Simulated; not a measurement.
VRu: several calculations on one system

## 1. Vibrations

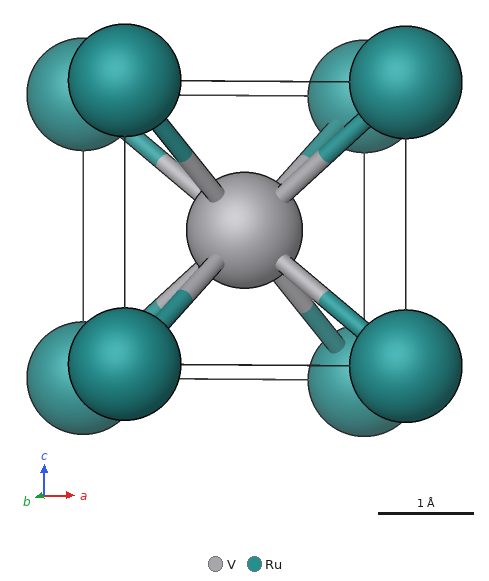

Phonons of solid VRu at 1.02 times its rest volume, at the zone centre. A ball-and-stick model of the cell of the calculation, seen from a free direction.

All numbers below come from an electronic-structure code, DFT PBEsol, scalar-relativistic, plane waves, PAW. Settings: plane-wave cutoff 420 eV; k-point mesh 14 × 14 × 14; occupations gaussian; smearing width 0.2 eV; no spin polarisation.

The frequencies depend somewhat on the k-mesh and the smearing.

Give the spectrum at this point.

Answer. The calculation's cell holds 2 atoms, so there are 3 optical modes, in 1 level. The optical modes span T₁u. No level is unstable.

```json
{"level": "1", "symmetry": "T₁u", "frequency (cm⁻¹)": "76", "activity": "infrared-active"}
```

In this calculation the crystal has no gap, so free carriers would screen its infrared response.

The displacement patterns (one member of each degenerate set):

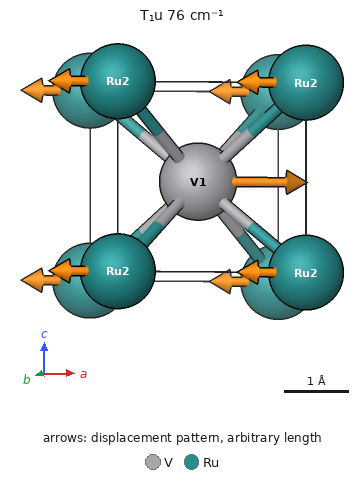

## 2. One mode

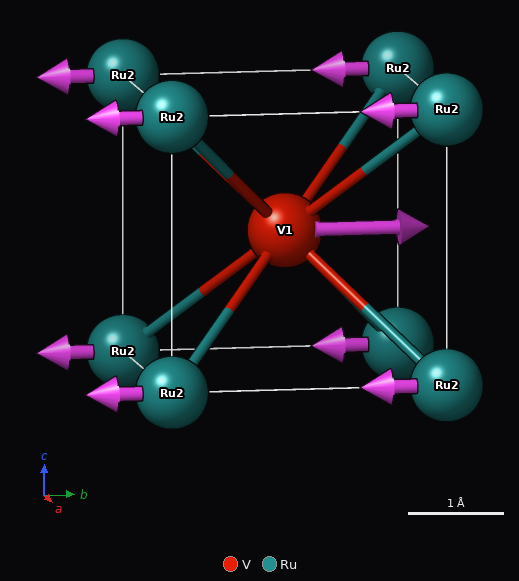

One vibrational mode of crystalline VRu relaxed at 10 GPa at the zone centre. Displacements are drawn as pink arrows; their common scale and sign are arbitrary. A ball-and-stick model of the cell of the calculation, seen slightly off an axis.

Level of theory: DFT PBEsol, scalar-relativistic, plane waves, PAW. Settings: plane-wave cutoff 420 eV; k-point mesh 14 × 14 × 14; occupations gaussian; smearing width 0.2 eV; target pressure 10 GPa; no spin polarisation.

The frequencies depend somewhat on the k-mesh and the smearing.

> Give the symmetry, activity and frequency of this mode.

This is the T₁u mode (triply degenerate; one member of the set is drawn) at 15.4 meV, the only optical level, infrared-active by symmetry. The V sublattice moves against the Ru sublattice, along b; the kinetic energy is shared as V 66 %, Ru 34 %. In this calculation the crystal has no gap, so free carriers would screen its infrared response.

## 3. One mode

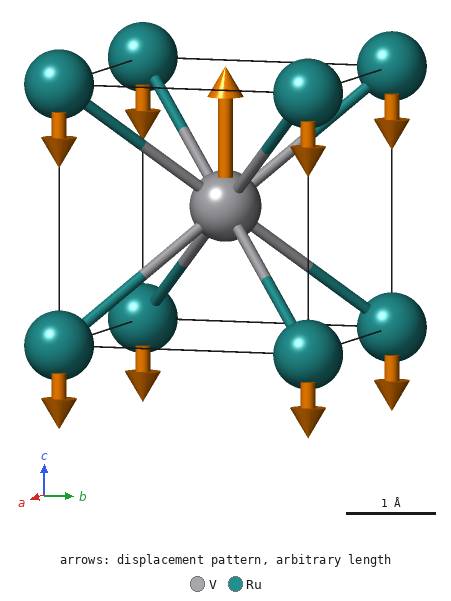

One vibrational mode of a crystal of VRu relaxed at 3 GPa at the zone centre. The orange arrows are the displacements of the atoms (eigenvector over the root of the mass), of arbitrary overall length and sign. Style: ball-and-stick. Shown: the cell of the calculation, slightly off an axis.

Level of theory: DFT PBEsol, scalar-relativistic, plane waves, PAW. (plane-wave cutoff 420 eV; k-point mesh 14 × 14 × 14; occupations gaussian; smearing width 0.2 eV; target pressure 3 GPa; no spin polarisation)

The frequencies depend somewhat on the k-mesh and the smearing.

> Give the symmetry, activity and frequency of this mode.

This is the T₁u mode (triply degenerate; one member of the set is drawn) at 13.0 meV, the only optical level, infrared-active by symmetry. The V sublattice moves against the Ru sublattice, along c; the kinetic energy is shared as V 66 %, Ru 34 %. In this calculation the crystal has no gap, so free carriers would screen its infrared response.

## 4. Softest mode

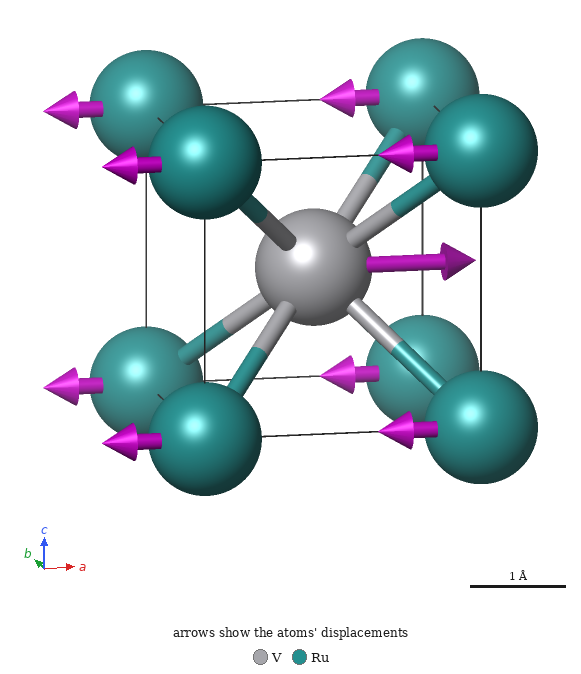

The lowest optical mode of crystalline VRu, space group Pm-3m (No. 221), at the zone centre. Displacements are drawn as purple arrows; their common scale and sign are arbitrary. The picture is a ball-and-stick view of the cell of the calculation, seen slightly off an axis.

All numbers below come from DFT PBEsol, scalar-relativistic, plane waves, PAW. Settings: plane-wave cutoff 420 eV; k-point mesh 14 × 14 × 14; occupations gaussian; smearing width 0.2 eV; no spin polarisation.

The frequencies depend somewhat on the k-mesh and the smearing.

Question: Is the structure stable against all modes at this point?

Answer: Yes: this softest mode has a real frequency, and so have all others here. That speaks for this wave vector alone: the rest of the zone isn't judged here. This is the T₁u mode (triply degenerate; one member of the set is drawn) at 96 cm⁻¹, the only optical level, infrared-active by symmetry. The V sublattice moves against the Ru sublattice, along a; the kinetic energy is shared as V 66 %, Ru 34 %. In this calculation the crystal has no gap, so free carriers would screen its infrared response.

## 5. Softest mode

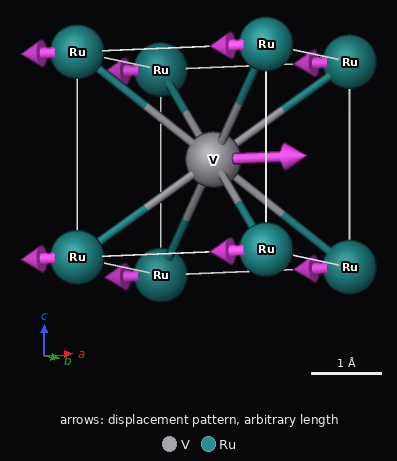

The lowest optical mode of a crystal of VRu at 0.98 times its rest volume, space group Pm-3m (No. 221), at the zone centre. The pink arrows give the relative displacements of the atoms. A ball-and-stick model of the cell of the calculation, seen from a free direction.

The calculation used DFT PBEsol, scalar-relativistic, plane waves, PAW. Settings: plane-wave cutoff 420 eV; k-point mesh 14 × 14 × 14; occupations gaussian; smearing width 0.2 eV; no spin polarisation.

The frequencies depend somewhat on the k-mesh and the smearing.

Is the structure stable against all modes at this point?

Yes: this softest mode has a real frequency, and so have all others here. That speaks for this wave vector alone: the rest of the zone isn't judged here. This is the T₁u mode (triply degenerate; one member of the set is drawn) at 113 cm⁻¹, the only optical level, infrared-active by symmetry. The V sublattice moves against the Ru sublattice, along a; the kinetic energy is shared as V 66 %, Ru 34 %. In this calculation the crystal has no gap, so free carriers would screen its infrared response.

Timing: 5 timed runs behind this (PBEsol phonon) took 20 to 23 s of wall time each (median 23 s), on one thread of Intel Xeon 6975P-C (Granite Rapids). Launch command: `dft run input.yaml --threads 1 --pin off --max-ram 3072MiB --backend cpu --events-out ev --progress --plain --runs-dir out`. The hosts were shared, and the program was a development build.
